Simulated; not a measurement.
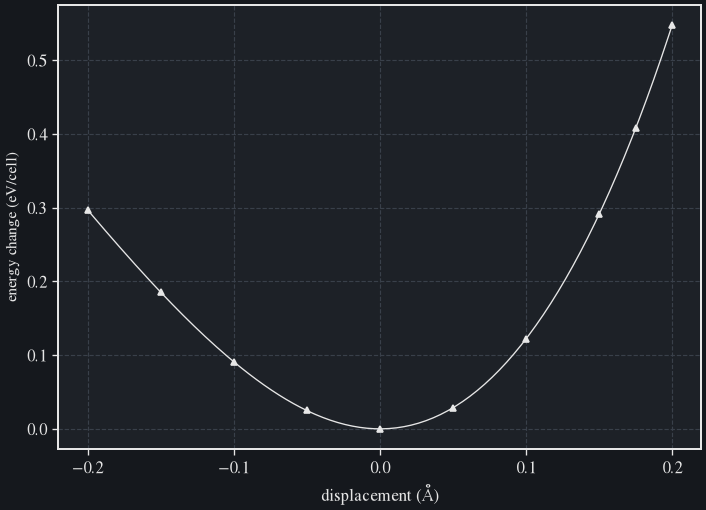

The picture above shows the energy change against displacement.

How it was computed, with an electronic-structure code: all atoms of one element of a crystal moved along a line, all else fixed, by plane-wave density functional theory with PAW datasets, free energies less that of the undisturbed cell, pressure positive in compression; scalar-relativistic. Level: PBEsol, no spin polarisation.

> For which of these solids was it computed?
A. InRh, Pm-3m (No. 221), 16.3 Å³/atom, moved element In, direction [0.0, 1.0, 0.0]
B. ZnAg, Pm-3m (No. 221), 15.7 Å³/atom, moved element Ag, direction [0.0, 0.0, 1.0]
C. TiB, F-43m (No. 216), 9.3 Å³/atom, moved element Ti, direction [0.57735, -0.57735, -0.57735]

C, TiB: energy change from 0.0000 eV/cell to 0.5478 eV/cell. The others give: InRh, energy change from 0.0000 eV/cell to 0.0307 eV/cell; ZnAg, energy change from 0.0000 eV/cell to 0.3974 eV/cell.

For InRh, limits of the calculation: reference crystal is not relaxed.

For TiB, limits of the calculation: atoms far too close at some points of the scan; reference crystal is not relaxed.

For ZnAg, limits of the calculation: reference crystal is not relaxed.

Run times: 28 of the runs behind this (PBEsol single point; inputs of 2 atoms) took 5.3 to 30 s of wall time each (median 19 s), on one thread of Arm Neoverse V1 or Arm Neoverse V2. Launch command: `dft run input.yaml --threads 1 --pin off --max-ram 2560MiB --backend cpu --events-out ev --progress --plain --runs-dir out`. The hosts were shared, and the program was a development build.
